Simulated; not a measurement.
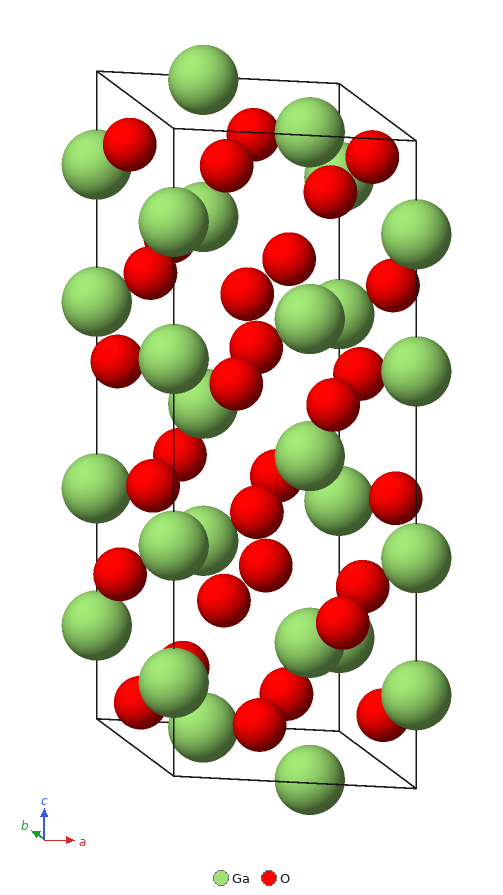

Crystal structure, spheres-only style, seen slightly off an axis. The frame is the conventional unit cell; atoms at its boundary are shown with their periodic copies.

Ga2O3, space group R-3c (No. 167), a = 5.06 Å, b = 5.06 Å, c = 13.62 Å, α = 90.00°, β = 90.00°, γ = 120.00°.

Results below were computed with DFT PBE, scalar-relativistic, plane waves, PAW; the settings were E_cut = 420 eV, k-points about 0.25 Å⁻¹ apart, no spin polarisation.

Metal or not?

Answer. A semiconductor at this level, with a gap of 2.40 eV on the k-mesh (the true edges may lie between mesh points, so the gap can be somewhat smaller).

The structure was taken from a structure as deposited in the Crystallography Open Database. What is shown is the relaxed result from DFT PBE, scalar-relativistic, plane waves, PAW.

Timing: the PBE cell relaxation behind this (10 atoms in its input) took 64 s of wall time on one thread of Intel Xeon Platinum 8259CL (Skylake/Cascade Lake), with a peak memory of 0.51 GiB. The host was shared with other jobs. The program was a development build.
